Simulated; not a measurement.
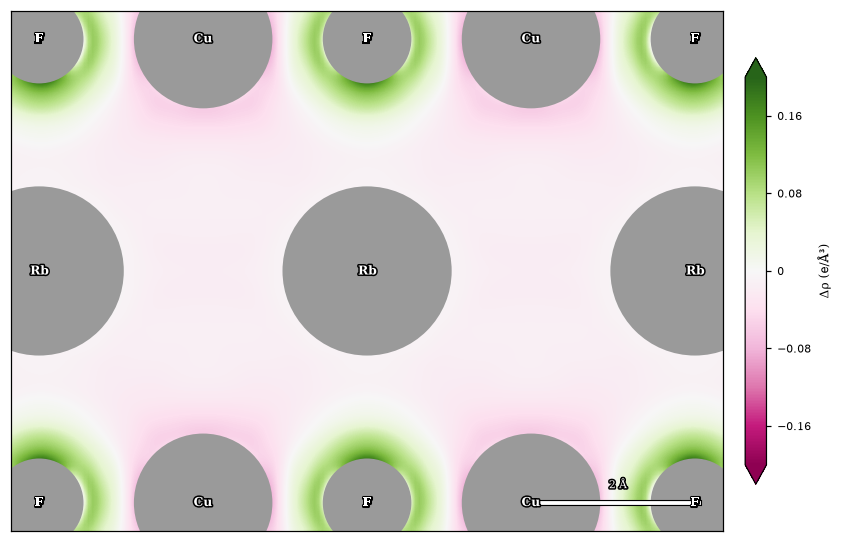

*RbCuF$_{3}$. Bonding charge density, ρ(crystal) − Σ ρ(neutral atoms): a map on the (101) plane of the conventional cell, with grey discs over the atomic cores. Cores are masked to 1.0 Å (Rb), 0.9 Å (Cu) and 0.6 Å (F).*

Space group Pm-3m; the calculation finds a residual pressure of about 5 GPa at this fixed cell; spin-polarised. Net moment 1.0 μB in the 5-atom cell of the calculation; other magnetic orders weren't tried. Effective Hubbard U: 4.0 eV on Cu d. The cell comes from a database of computed structures, not from a measurement.

Level of theory: DFT PBE+U, scalar-relativistic, plane waves, PAW.

Core electrons are frozen (PAW), so the fields are smoothed inside the atomic spheres.

Question: Where does charge go when the atoms form this crystal?

Answer: Cu–F (2.03 Å): Δρ is −0.017 e/Å³ at the midpoint (close to a masked core, so read it with care). F–Rb (2.88 Å): Δρ is −0.009 e/Å³ at the midpoint, so little or no bond charge builds up halfway. Cu–Rb (3.52 Å): Δρ is −0.019 e/Å³ at the midpoint. Over the whole cell, outside the masked cores, the largest gain lies at the edge of the masked core of F, and the largest loss lies at the edge of the masked core of Cu. In all about 0.20 e an atom is rearranged against the free atoms. Bader charges: Rb +0.89, Cu +1.31 and F −0.73 e.

Run time: the run behind this (5 atoms in its input) took 1.9 min of wall time on 2 threads of Arm Neoverse N1, with a peak memory of 0.69 GiB. Launch command: `dft run input.yaml --threads 2 --pin off --max-ram 4096MiB --backend cpu --events-out ev --progress --plain --runs-dir out`. The host was shared, and the program was a development build.
